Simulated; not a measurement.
Geometry relaxation, with input and output: InAs (part 1 of 2)

InAs (slab, 16 atoms in the cell), computed with DFT PBE+D3(BJ), scalar-relativistic, plane waves, PAW, no spin polarisation.

The structure derives from an entry of the Crystallography Open Database. The input holds or restrains some coordinates. It belongs to a series of runs on one base structure; here: clean slab, lower planes held. Figures and captions count atoms from 1; the log counts them from 0 in places.

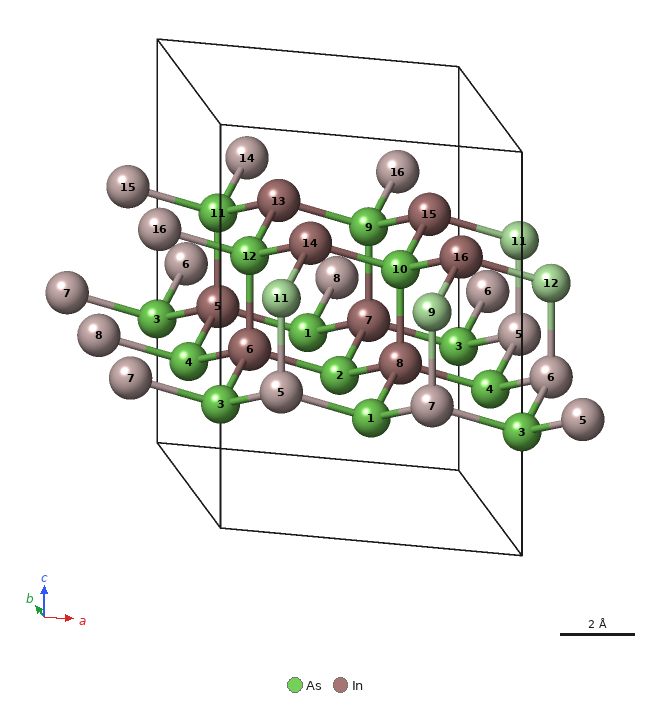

*The input geometry (ball-and-stick view of the cell of the calculation, with the vacuum cut short, seen slightly off an axis; neighbours outside the cell are drawn fainter; atoms are numbered from 1 in the order of the input). An atom can appear more than once, as a periodic image.*

The input:
```yaml
crystal:
  lattice:
    - [8.6438581911, 0.0, 0.0]
    - [-4.3219290956, 7.4858007802, 0.0]
    - [0.0, 0.0, 20.4110504119]
  atoms:
    - { symbol: As, position: [0.5, 0.0, 0.3919445515] }
    - { symbol: As, position: [0.5, 0.5, 0.3919445515] }
    - { symbol: As, position: [0.0, 0.0, 0.3919445515] }
    - { symbol: As, position: [0.0, 0.5, 0.3919445515] }
    - { symbol: In, position: [0.1666666667, 0.8333333333, 0.4351667309] }
    - { symbol: In, position: [0.1666666667, 0.3333333333, 0.4351667309] }
    - { symbol: In, position: [0.6666666667, 0.8333333333, 0.4351667309] }
    - { symbol: In, position: [0.6666666667, 0.3333333333, 0.4351667309] }
    - { symbol: As, position: [0.6666666667, 0.8333333333, 0.5648332691] }
    - { symbol: As, position: [0.6666666667, 0.3333333333, 0.5648332691] }
    - { symbol: As, position: [0.1666666667, 0.8333333333, 0.5648332691] }
    - { symbol: As, position: [0.1666666667, 0.3333333333, 0.5648332691] }
    - { symbol: In, position: [0.3333333333, 0.6666666667, 0.6080554485] }
    - { symbol: In, position: [0.3333333333, 0.1666666667, 0.6080554485] }
    - { symbol: In, position: [0.8333333333, 0.6666666667, 0.6080554485] }
    - { symbol: In, position: [0.8333333333, 0.1666666667, 0.6080554485] }
basis:
  ecutwfc: 420
kpoints:
  mp_grid: { grid: [3, 3, 1] }
hamiltonian:
  xc: pbe
  dispersion: d3bj
scf:
  occupations: { method: gaussian, width: 0.1 }
output:
  forces: true
  eigenvalues: true
  write_density: true
  write_potential: true
  elf: true
  volumetric_format: npy
relax:
  adjacent_minimum: "off"
  f_tol: 0.03
  max_steps: 70
  constraints: [{ sites: [0, 1, 2, 3, 4, 5, 6, 7] }]
efield:
  axis: 3
  dipole_correction: true
  ramp_width: 0.04
```

Launched with:
```bash
dft run input.yaml --threads 4 --pin off --max-ram 10240MiB --backend cpu --events-out ev --progress --plain --runs-dir out
```

What the program printed:
```
Engine: dft, aarch64-unknown-linux-gnu
Pseudopotentials: kind: paw
Pseudopotential: As, paw, valence charge 15, recommended cutoff 420 eV (normal), As.paw
Pseudopotential: In, paw, valence charge 13, recommended cutoff 420 eV (normal), In.paw
Functional definition: PBE
  parameter kappa = 0.804
  parameter beta = 0.06672455060314922
  exchange = pbe_x(kappa = kappa, mu = beta*pi^2/3)
  correlation = pbe_c(beta = beta)
Crystal: 16 atoms, lattice volume = 1320.722 Å³
Basis set: ecut = 420 eV, 25803 PW (Γ), exchange–correlation on 120×120×288 points (8 copies of the dense FFT grid, shifted against one another)
Bands: 135, of which v1, the nominal top of the filled ones, is band 112 counted from 1 (111 counted from 0)
Symmetry: 24 space group operations
Space group: P3m1 (ITA 156), of the structure as read, at distance tolerance 1.1e-4 Å
k-points: 3 of 9 (time reversal used)
Non-local potential: As, projectors of the file, l = 0: 2, l = 1: 2, l = 2: 3, l = 3: 1
Non-local potential: In, projectors of the file, l = 0: 2, l = 1: 2, l = 2: 2, l = 3: 2
PAW form: soft (Blöchl's): semilocal exchange-correlation on the pseudo side does not see the compensation charge
PAW one-centre angular grid: As, 590 points (default); XC on 64 Gauss nodes
PAW one-centre angular grid: In, 590 points (default); XC on 64 Gauss nodes
Initial density: superposition of atomic densities (neutral atoms: chi_scale 0, normalization atom), corrected by the library's trained network
Initial wavefunctions: pseudopotential atomic-orbital guess
Functional: x = pbe(κ = 0.804, μ = 0.2195149727645171), c = pbe(β = 0.06672455060314922)
SCF iter   1: F=—  HF=-83633.306681 eV  |F-HF|=—  |Δ(HF+E_count)|=         —  Δρ=2.09e-3  dr2=5.15e-1  ethr=1.77e-3  p=0.705 e·Å  D=9.66e-2 V/Å  ΔV_dip=-1.97 eV  dr2_dipole=1.45e-1  V_vac-E_F(+/−)=3.23/5.20 eV  ⟨swp⟩=6.3  Hψ=1623  notcnv=0  defer=8
efield: sawtooth ramp at fractional position 0.9800 (placed from the atoms, in the widest stretch of the axis that holds none; the zero of the levels goes with the place), width 0.0400; the density the first Hamiltonian is built on has a dipole p = 0.705 e·Å; the dipole correction subtracts the counter field D = 9.66e-2 V/Å, which shifts the + side's vacuum level by -1.97 eV against the − side's; the planar-averaged density in the ramp window peaks in size at 4.1e-6 e/Å³
preconditioner: auto → Resta (q_TF=auto, 2.030 Å⁻¹)  ε∞=1.9  [insulator: Δε(μ)=0.309 eV  Ē_g=13.105 eV  σ=0.100 eV  W_gap=0.97  n_scr=186 (ndim 8)  ℏωp=12.3 eV  f_vac=0.615  D(μ)=0.51/eV (n_scr^D=0)  ε∞_Penn≈1.9  vacuum switching on, ρ_ref=1.2e-2 e/Å³]
SCF iter   2: F=—  HF=-83634.150922 eV  |F-HF|=—  |Δ(HF+E_count)|=   8.44e-1  Δρ=9.62e-3  dr2=2.10e1  ethr=2.30e-4  p=1.115 e·Å  D=1.53e-1 V/Å  ΔV_dip=-3.12 eV  dr2_dipole=9.36e0  V_vac-E_F(+/−)=2.64/5.75 eV  ⟨swp⟩=3.3  Hψ=689  notcnv=0  defer=40  recentre
preconditioner: auto → LDOS  [insulator: Δε(μ)=0.136 eV  Ē_g=12.982 eV  σ=0.100 eV  W_gap=0.65  n_scr=186 (ndim 8)  ℏωp=12.3 eV  f_vac=0.615  D(μ)=14.45/eV (n_scr^D=50)  ε∞_Penn≈1.9  β→1.0]
SCF iter   3: F=—  HF=-83633.285496 eV  |F-HF|=—  |Δ(HF+E_count)|=   8.65e-1  Δρ=1.67e-3  dr2=3.44e-1  ethr=2.30e-4  p=0.717 e·Å  D=9.82e-2 V/Å  ΔV_dip=-2.00 eV  dr2_dipole=9.46e-2  V_vac-E_F(+/−)=3.21/5.21 eV  ⟨swp⟩=3.3  Hψ=662  notcnv=0  defer=40
SCF iter   4: F=—  HF=-83633.261347 eV  |F-HF|=—  |Δ(HF+E_count)|=   2.41e-2  Δρ=1.24e-3  dr2=8.61e-2  ethr=1.54e-4  p=0.751 e·Å  D=1.03e-1 V/Å  ΔV_dip=-2.10 eV  dr2_dipole=8.12e-3  V_vac-E_F(+/−)=3.15/5.25 eV  ⟨swp⟩=1.0  Hψ=432  notcnv=0  defer=16
SCF iter   5: F=—  HF=-83633.249776 eV  |F-HF|=—  |Δ(HF+E_count)|=   1.16e-2  Δρ=6.78e-4  dr2=4.67e-2  ethr=3.84e-5  p=0.773 e·Å  D=1.06e-1 V/Å  ΔV_dip=-2.16 eV  dr2_dipole=2.01e-2  V_vac-E_F(+/−)=3.10/5.26 eV  ⟨swp⟩=2.0  Hψ=433  notcnv=0  defer=16
SCF iter   6: F=—  HF=-83633.247274 eV  |F-HF|=—  |Δ(HF+E_count)|=   2.50e-3  Δρ=3.02e-4  dr2=6.60e-3  ethr=2.09e-5  p=0.755 e·Å  D=1.03e-1 V/Å  ΔV_dip=-2.11 eV  dr2_dipole=2.72e-3  V_vac-E_F(+/−)=3.13/5.24 eV  ⟨swp⟩=1.0  Hψ=366  notcnv=0  defer=16
SCF iter   7: F=—  HF=-83633.247267 eV  |F-HF|=—  |Δ(HF+E_count)|=   6.85e-6  Δρ=1.02e-4  dr2=1.48e-3  ethr=2.95e-6  p=0.745 e·Å  D=1.02e-1 V/Å  ΔV_dip=-2.08 eV  dr2_dipole=7.30e-4  V_vac-E_F(+/−)=3.14/5.22 eV  ⟨swp⟩=2.0  Hψ=462  notcnv=0  defer=27
SCF iter   8: F=—  HF=-83633.247251 eV  |F-HF|=—  |Δ(HF+E_count)|=   1.54e-5  Δρ=3.38e-5  dr2=2.08e-4  ethr=6.63e-7  p=0.739 e·Å  D=1.01e-1 V/Å  ΔV_dip=-2.07 eV  dr2_dipole=8.98e-5  V_vac-E_F(+/−)=3.15/5.22 eV  ⟨swp⟩=1.3  Hψ=383  notcnv=0  defer=38
SCF iter   9: F=—  HF=-83633.247243 eV  |F-HF|=—  |Δ(HF+E_count)|=   8.30e-6  Δρ=1.68e-5  dr2=3.63e-5  ethr=9.27e-8  p=0.737 e·Å  D=1.01e-1 V/Å  ΔV_dip=-2.06 eV  dr2_dipole=1.12e-5  V_vac-E_F(+/−)=3.16/5.22 eV  ⟨swp⟩=2.0  Hψ=427  notcnv=0  defer=38
SCF iter  10: F=-83633.247242 eV  HF=-83633.247241 eV  |F-HF|=1.20e-7  |Δ(HF+E_count)|=   1.54e-6  Δρ=2.77e-6  dr2=2.09e-7  ethr=1.00e-8  p=0.737 e·Å  D=1.01e-1 V/Å  ΔV_dip=-2.06 eV  dr2_dipole=2.06e-13  V_vac-E_F(+/−)=3.16/5.22 eV  ⟨swp⟩=22.7  Hψ=4133  notcnv=0
SCF 1 converged in 10 iterations: F = -83633.247242 eV  dr2 = 2.09e-7
  greatest PAW one-centre occupation: 0.999 electrons in one spin orbital (limit 2), on the As atom at site 3 (counted from 0), in its partial waves of l = 2
relax step   1: F+E_penalty+E_count = -83633.24724160 eV  Δ(F+E_penalty+E_count) = +0.000e0 eV  max|allowed force component| = 9.479e-1 eV/Å  Δτ_max = 0.0000 Å  (10 SCF iters, dr2 threshold 2.25e-5 eV, accepted)
Initial density: handed on by an earlier stage of this run
Initial wavefunctions: those handed on with the density
iter 1 solved again at ethr=1.76e-4 eV; its pass at ethr=3.10e-3 eV (dr2=3.94e-1 eV) is discarded
SCF iter   1: F=—  HF=-83633.632126 eV  |F-HF|=—  |Δ(HF+E_count)|=         —  Δρ=3.13e-3  dr2=3.93e-1  ethr=1.76e-4  p=0.737 e·Å  D=1.01e-1 V/Å  ΔV_dip=-2.06 eV  dr2_dipole=8.32e-2  V_vac-E_F(+/−)=3.20/5.26 eV  ⟨swp⟩=1.0  Hψ=1270  notcnv=0  defer=32
efield: sawtooth ramp at fractional position 0.9800 (handed on by an earlier solve), width 0.0400; the density the first Hamiltonian is built on has a dipole p = 0.737 e·Å; the dipole correction subtracts the counter field D = 1.01e-1 V/Å, which shifts the + side's vacuum level by -2.06 eV against the − side's; the planar-averaged density in the ramp window peaks in size at 1.6e-7 e/Å³
preconditioner: auto → LDOS  [insulator: Δε(μ)=0.386 eV  Ē_g=13.079 eV  σ=0.100 eV  W_gap=0.60  n_scr=186 (ndim 8)  ℏωp=12.3 eV  f_vac=0.613  D(μ)=3.31/eV (n_scr^D=4)  ε∞_Penn≈1.9  β→1.0]
SCF iter   2: F=—  HF=-83633.641491 eV  |F-HF|=—  |Δ(HF+E_count)|=   9.37e-3  Δρ=2.36e-3  dr2=3.61e-1  ethr=1.75e-4  p=0.861 e·Å  D=1.18e-1 V/Å  ΔV_dip=-2.41 eV  dr2_dipole=4.72e-2  V_vac-E_F(+/−)=3.07/5.47 eV  ⟨swp⟩=3.0  Hψ=566  notcnv=0  defer=32
SCF iter   3: F=—  HF=-83633.583564 eV  |F-HF|=—  |Δ(HF+E_count)|=   5.79e-2  Δρ=5.59e-4  dr2=1.58e-2  ethr=1.61e-4  p=0.789 e·Å  D=1.08e-1 V/Å  ΔV_dip=-2.21 eV  dr2_dipole=2.57e-3  V_vac-E_F(+/−)=3.10/5.31 eV  ⟨swp⟩=3.0  Hψ=661  notcnv=0  defer=36
SCF iter   4: F=—  HF=-83633.581784 eV  |F-HF|=—  |Δ(HF+E_count)|=   1.78e-3  Δρ=1.22e-4  dr2=4.17e-4  ethr=7.05e-6  p=0.801 e·Å  D=1.10e-1 V/Å  ΔV_dip=-2.24 eV  dr2_dipole=6.80e-5  V_vac-E_F(+/−)=3.09/5.33 eV  ⟨swp⟩=2.0  Hψ=525  notcnv=0  defer=36
SCF iter   5: F=-83633.581770 eV  HF=-83633.581788 eV  |F-HF|=1.78e-5  |Δ(HF+E_count)|=   4.34e-6  Δρ=3.24e-5  dr2=3.67e-5  ethr=2.51e-8  p=0.802 e·Å  D=1.10e-1 V/Å  ΔV_dip=-2.24 eV  dr2_dipole=9.95e-6  V_vac-E_F(+/−)=3.09/5.33 eV  ⟨swp⟩=19.7  Hψ=4268  notcnv=0
SCF 2 converged in 5 iterations: F = -83633.581770 eV  dr2 = 3.67e-5
relax step   2: F+E_penalty+E_count = -83633.58177001 eV  Δ(F+E_penalty+E_count) = -3.345e-1 eV  max|allowed force component| = 4.652e-2 eV/Å  Δτ_max = 0.1945 Å  (5 SCF iters, dr2 threshold 5.62e-5 eV, accepted)
iter 1 solved again at ethr=1.64e-8 eV; its pass at ethr=3.10e-3 eV (dr2=3.66e-5 eV) is discarded
SCF iter   1: F=—  HF=-83633.581850 eV  |F-HF|=—  |Δ(HF+E_count)|=         —  Δρ=3.24e-5  dr2=3.66e-5  ethr=1.64e-8  p=0.802 e·Å  D=1.10e-1 V/Å  ΔV_dip=-2.24 eV  dr2_dipole=9.93e-6  V_vac-E_F(+/−)=3.09/5.33 eV  ⟨swp⟩=1.0  Hψ=960  notcnv=0
efield: sawtooth ramp at fractional position 0.9800 (handed on by an earlier solve), width 0.0400; the density the first Hamiltonian is built on has a dipole p = 0.802 e·Å; the dipole correction subtracts the counter field D = 1.10e-1 V/Å, which shifts the + side's vacuum level by -2.24 eV against the − side's; the planar-averaged density in the ramp window peaks in size at 4.0e-7 e/Å³
preconditioner: auto → LDOS  [insulator: Δε(μ)=0.237 eV  Ē_g=13.082 eV  σ=0.100 eV  W_gap=0.51  n_scr=186 (ndim 8)  ℏωp=12.3 eV  f_vac=0.614  D(μ)=2.66/eV (n_scr^D=2)  ε∞_Penn≈1.9  β→1.0]
SCF iter   2: F=—  HF=-83633.581804 eV  |F-HF|=—  |Δ(HF+E_count)|=   4.58e-5  Δρ=2.22e-5  dr2=8.51e-6  ethr=1.64e-8  p=0.803 e·Å  D=1.10e-1 V/Å  ΔV_dip=-2.25 eV  dr2_dipole=1.53e-7  V_vac-E_F(+/−)=3.08/5.33 eV  ⟨swp⟩=2.0  Hψ=582  notcnv=0
SCF iter   3: F=—  HF=-83633.581803 eV  |F-HF|=—  |Δ(HF+E_count)|=   1.01e-6  Δρ=1.07e-5  dr2=3.31e-6  ethr=3.80e-9  p=0.803 e·Å  D=1.10e-1 V/Å  ΔV_dip=-2.25 eV  dr2_dipole=8.01e-7  V_vac-E_F(+/−)=3.09/5.33 eV  ⟨swp⟩=2.3  Hψ=763  notcnv=0
SCF iter   4: F=—  HF=-83633.581803 eV  |F-HF|=—  |Δ(HF+E_count)|=   1.42e-7  Δρ=4.74e-6  dr2=6.74e-7  ethr=1.48e-9  p=0.803 e·Å  D=1.10e-1 V/Å  ΔV_dip=-2.25 eV  dr2_dipole=1.62e-7  V_vac-E_F(+/−)=3.08/5.33 eV  ⟨swp⟩=2.0  Hψ=573  notcnv=0
SCF iter   5: F=-83633.581803 eV  HF=-83633.581803 eV  |F-HF|=1.87e-8  |Δ(HF+E_count)|=   3.35e-8  Δρ=1.00e-6  dr2=3.15e-8  ethr=4.46e-11  p=0.803 e·Å  D=1.10e-1 V/Å  ΔV_dip=-2.25 eV  dr2_dipole=8.61e-9  V_vac-E_F(+/−)=3.08/5.33 eV  ⟨swp⟩=13.0  Hψ=2911  notcnv=0
SCF 3 converged in 5 iterations: F = -83633.581803 eV  dr2 = 3.15e-8
relax step   3: F+E_penalty+E_count = -83633.58180281 eV  Δ(F+E_penalty+E_count) = -3.280e-5 eV  max|allowed force component| = 4.695e-2 eV/Å  Δτ_max = 0.0000 Å  (5 SCF iters, accepted)
SCF iter   1: F=—  HF=-83633.582935 eV  |F-HF|=—  |Δ(HF+E_count)|=         —  Δρ=2.43e-4  dr2=1.41e-3  ethr=1.30e-5  p=0.803 e·Å  D=1.10e-1 V/Å  ΔV_dip=-2.25 eV  dr2_dipole=7.34e-5  V_vac-E_F(+/−)=3.09/5.33 eV  ⟨swp⟩=2.0  Hψ=660  notcnv=0  defer=37
efield: sawtooth ramp at fractional position 0.9800 (handed on by an earlier solve), width 0.0400; the density the first Hamiltonian is built on has a dipole p = 0.803 e·Å; the dipole correction subtracts the counter field D = 1.10e-1 V/Å, which shifts the + side's vacuum level by -2.25 eV against the − side's; the planar-averaged density in the ramp window peaks in size at 1.5e-7 e/Å³
preconditioner: auto → LDOS  [insulator: Δε(μ)=0.251 eV  Ē_g=13.081 eV  σ=0.100 eV  W_gap=0.50  n_scr=186 (ndim 8)  ℏωp=12.3 eV  f_vac=0.613  D(μ)=2.56/eV (n_scr^D=2)  ε∞_Penn≈1.9  β→1.0]
SCF iter   2: F=—  HF=-83633.583033 eV  |F-HF|=—  |Δ(HF+E_count)|=   9.87e-5  Δρ=1.62e-4  dr2=1.31e-3  ethr=6.31e-7  p=0.805 e·Å  D=1.10e-1 V/Å  ΔV_dip=-2.25 eV  dr2_dipole=2.06e-9  V_vac-E_F(+/−)=3.09/5.34 eV  ⟨swp⟩=2.0  Hψ=685  notcnv=0  defer=37
SCF iter   3: F=—  HF=-83633.582781 eV  |F-HF|=—  |Δ(HF+E_count)|=   2.53e-4  Δρ=4.45e-5  dr2=8.09e-5  ethr=5.84e-7  p=0.804 e·Å  D=1.10e-1 V/Å  ΔV_dip=-2.25 eV  dr2_dipole=1.31e-6  V_vac-E_F(+/−)=3.08/5.33 eV  ⟨swp⟩=2.0  Hψ=585  notcnv=0  defer=37
SCF iter   4: F=—  HF=-83633.583002 eV  |F-HF|=—  |Δ(HF+E_count)|=   2.21e-4  Δρ=8.60e-6  dr2=1.79e-6  ethr=3.61e-8  p=0.805 e·Å  D=1.10e-1 V/Å  ΔV_dip=-2.25 eV  dr2_dipole=1.17e-7  V_vac-E_F(+/−)=3.08/5.33 eV  ⟨swp⟩=2.0  Hψ=525  notcnv=0  defer=37
SCF iter   5: F=—  HF=-83633.583002 eV  |F-HF|=—  |Δ(HF+E_count)|=   4.18e-7  Δρ=3.05e-6  dr2=3.36e-7  ethr=7.98e-10  p=0.805 e·Å  D=1.10e-1 V/Å  ΔV_dip=-2.25 eV  dr2_dipole=1.01e-7  V_vac-E_F(+/−)=3.08/5.33 eV  ⟨swp⟩=2.0  Hψ=584  notcnv=0  defer=37
SCF iter   6: F=-83633.583003 eV  HF=-83633.583003 eV  |F-HF|=3.53e-8  |Δ(HF+E_count)|=   7.79e-8  Δρ=8.24e-7  dr2=1.34e-8  ethr=4.46e-11  p=0.805 e·Å  D=1.10e-1 V/Å  ΔV_dip=-2.25 eV  dr2_dipole=1.67e-9  V_vac-E_F(+/−)=3.08/5.33 eV  ⟨swp⟩=16.7  Hψ=2994  notcnv=0
SCF 4 converged in 6 iterations: F = -83633.583003 eV  dr2 = 1.34e-8
relax step   4: F+E_penalty+E_count = -83633.58300259 eV  Δ(F+E_penalty+E_count) = -1.200e-3 eV  max|allowed force component| = 5.814e-3 eV/Å  Δτ_max = 0.0163 Å  (6 SCF iters, accepted)
```

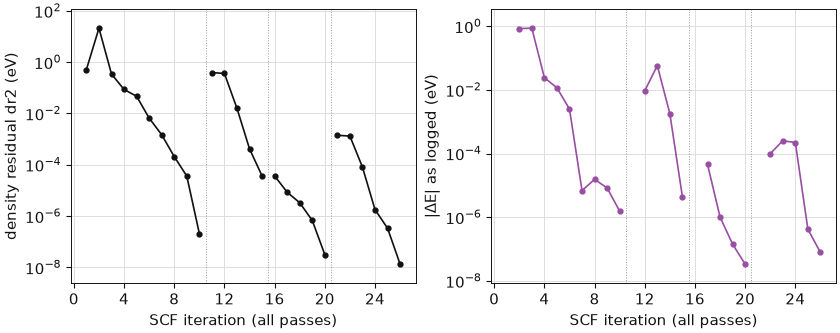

*Convergence of the self-consistent field: density residual dr2 and size of the energy change against the SCF iteration. The dotted lines part the SCF passes of the relaxation: geometry steps, rejected trials and re-solves on a re-selected basis.*

The passes take 10, 5, 5 and 6 iterations.

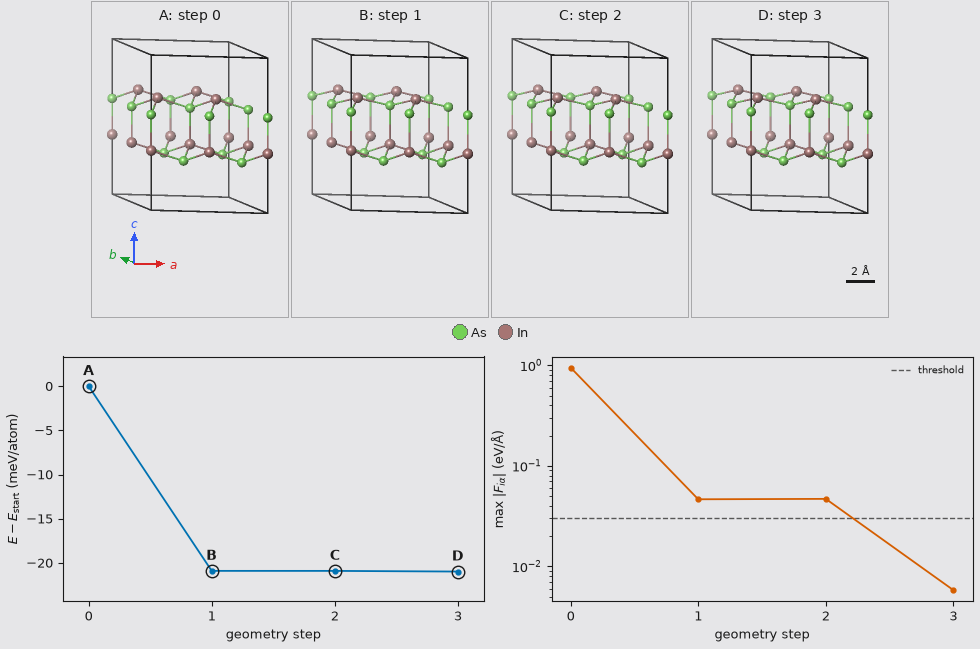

*Frames of the restrained relaxation (ball-and-stick view of the cell of the calculation, with the vacuum cut short (origin shifted), seen slightly off an axis) above the curves, on which the letters mark them (the first geometry is step 0 here and step 1 in the log).*

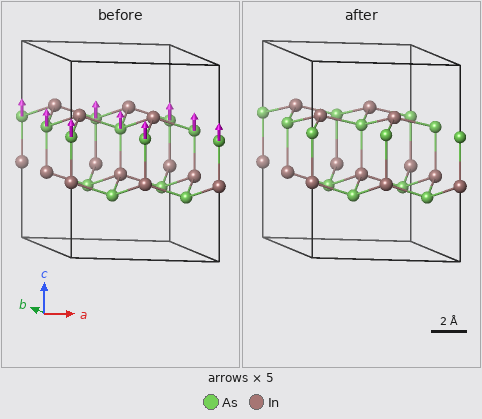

*Before (left) and after (right) the restrained relaxation, at one scale (ball-and-stick view of the cell of the calculation, with the vacuum cut short (origin shifted), seen slightly off an axis). The pink arrows give the displacements, magnified 5 times.*

Over 3 geometry steps the energy falls by 21.0 meV per atom. Largest force component left free by the constraints: 0.95 eV/Å at the start, 0.0058 eV/Å at the end. The largest moves, 0.21 Å, are those of As9, As10, As11 and As12. In stays in place. The cell stays as it was. Among the contacts that change: In5–As11 2.647 → 2.857 Å, As10–In14 2.647 → 2.583 Å. Among the angles that change: In8–As10–In14 109.5° → 105.0°, As9–In13–As11 109.5° → 113.6°, In14–As10–In15 109.5° → 113.6°. (Atoms are counted from 1 in the order of the input.)

```
SCF converged after 6 iterations
Free energy (F): -83633.583003 eV
Harris-Foulkes:  -83633.583003 eV  (|F-HF|=3.53e-8)
Internal energy: -83633.570230 eV  (E = F + TS)
E sigma→0 (E₀):  -83633.576616 eV
Entropy (-TS):   -0.012773 eV (-0.798 meV/atom)
Fermi energy:    -0.064123 eV
Dipole field:    D = 0.110262 V/Å  (p = 0.804779 e·Å, saw-weighted, corrected)
Work function:   Φ+ = 3.0826 eV   Φ− = 5.3331 eV
Levels:          The Fermi level and band energies are counted from a zero that moves with the ramp; work functions are not
```

Cost: a run of the PBE+D3(BJ) relaxation behind this (16 atoms in its input) took 54 s of wall time on 4 threads of AMD EPYC 7R13 (Zen 3), with a peak memory of 2.6 GiB. The host was shared, so the time is rough. The program was a development build.
